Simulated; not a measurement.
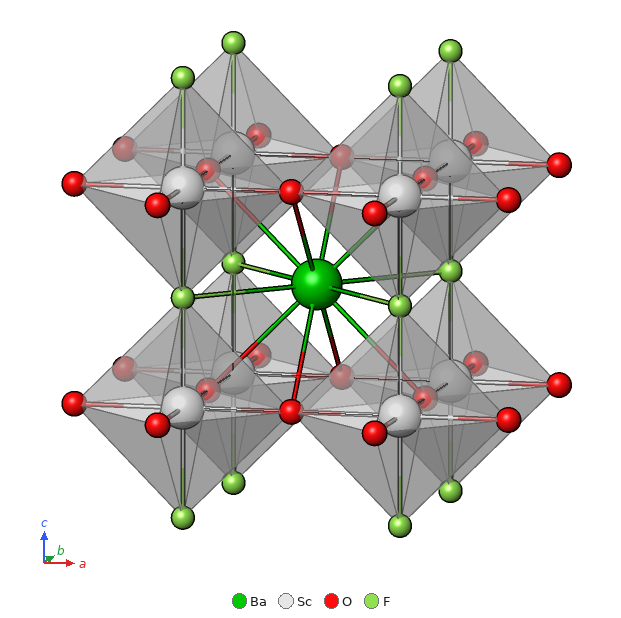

An orthographic polyhedral view of the structure, slightly off an axis. The lines enclose the conventional unit cell; boundary atoms appear with their images. Some neighbours outside the box are added.

BaScO$_{2}$F, space group P4/mmm (No. 123), a = 4.340 Å, b = 4.340 Å, c = 4.337 Å, α = 90.00°, β = 90.00°, γ = 90.00°. The model was built from a structure listed in the Materials Project. The cell was then strained or its atoms displaced on purpose. An electronic-structure calculation with the program was run on it.

This one geometry was computed with an electronic-structure code (DFT, plane waves, PAW) at three levels of theory: PBE, r2SCAN and HSE06. It was relaxed with r2SCAN and then strained.

**Which level gives the highest pressure at this volume, and what does that say about its equilibrium volume?**

Highest: PBE (-9.4 GPa), which points to the largest equilibrium volume. Lowest, with the smallest volume: r2SCAN (-12.1 GPa) and HSE06 (-12.2 GPa). Levels within 0.5 GPa of each other can't be told apart.

**How does the band gap change with the level of theory?**

PBE: a gap of 2.83 eV, indirect; r2SCAN: a gap of 3.28 eV, indirect; HSE06: a gap of 4.49 eV, indirect.

**Collect the results in a table.**

| level | cutoff (eV) | k-mesh of the run's cell | gap (eV) | pressure (GPa) |
| --- | --- | --- | --- | --- |
| PBE | 420 | 6×6×6 | 2.83 | -9.4 |
| r2SCAN | 500 | 6×6×6 | 3.28 | -12.1 |
| HSE06 | 420 | 4×4×4 | 4.49 | -12.2 |

Gaps are taken on the k-mesh, the band path or extra points of each run.

Wall time of the runs with 5 atoms in the input: PBE single point, 2.8 s; r2SCAN single point, 5.5 s; HSE06 single point, 49 s. They ran on 4 threads of Arm Neoverse V1. Launch command: `dft run input.yaml --threads 4 --pin off --max-ram 4608MiB --backend cpu --events-out ev --progress --plain --runs-dir out`. Each time covers all that its run computed. The hosts were shared, so the times are rough. The program was a development build.
